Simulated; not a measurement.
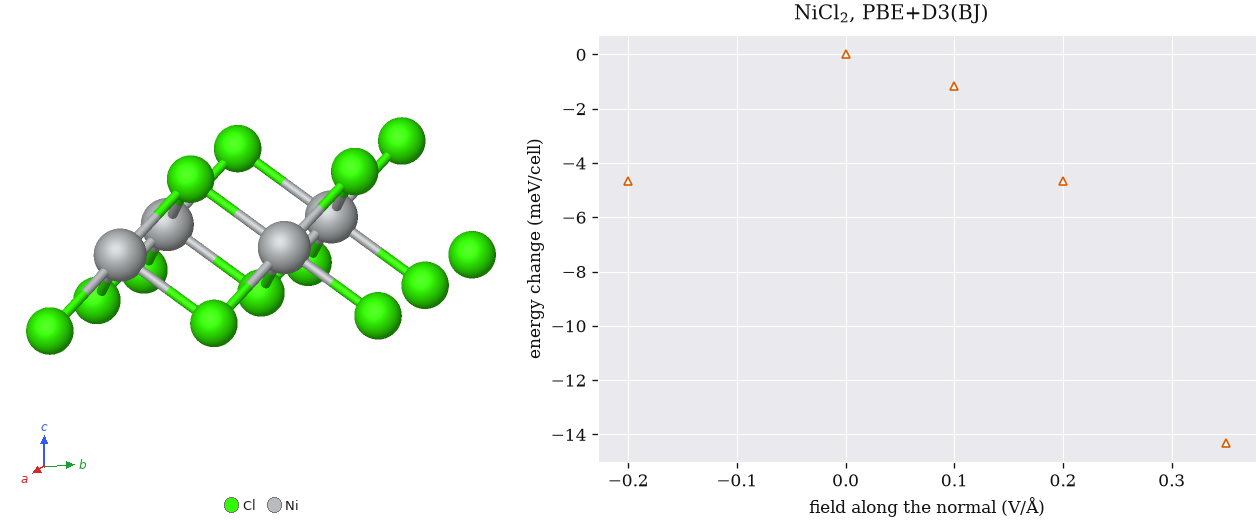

The plot gives the computed energy change against field along the normal for NiCl₂ (a slab or sheet, periodic in two directions). The slab (repeated in the plane, vacuum cut away) is drawn beside the plot.

Structure:
```
CELL_PARAMETERS angstrom
3.45399 0.00000 0.00000
-1.72700 2.99125 0.00000
0.00000 0.00000 31.24103
ATOMIC_POSITIONS crystal
Cl 0.00000 0.00000 0.45789
Ni 0.66667 0.33333 0.50000
Cl 0.33333 0.66667 0.54211
```

How it was computed, with an electronic-structure code: a free-standing sheet in an external electric field along +c, atoms held, the sheet is isolated along c, plane waves with PAW datasets, Γ-centred k mesh. Level: PBE with D3(BJ), collinear spin.

- wave cutoff: 420 eV
- k mesh: 9×9×1
- occupations: Gaussian
- smearing width: 0.02 eV
- cell kind: slab
- boundary: isolated

**What polarisability and permanent dipole follow from the curve?**

A parabola through the points at small field, E = −pF − αF²/2, gives a polarisability α of 0.23 e·Å²/V per cell and a dipole p of 0.000 e·Å, zero within the fit.

**How does the energy change depend on the field?**

Among the computed points it is highest at 0.00 V/Å and falls on both sides, to −4.67 meV/cell at −0.20 V/Å and −14.30 meV/cell at 0.35 V/Å, as the field polarises the system.

Limits of the calculation: another magnetic order may lie lower; odd k mesh can miss points on the zone edge; xc potential rough in thin density.

Timing: 4 timed runs behind this (PBE+D3(BJ) single point; inputs of 3 atoms) took 47 to 50 s of wall time each, on 2 threads (processor not recorded). Launch command: `dft run input.yaml --threads 2 --pin off --max-ram 6144MiB --backend cpu --events-out ev --progress --plain --runs-dir out`. The program was a development build.
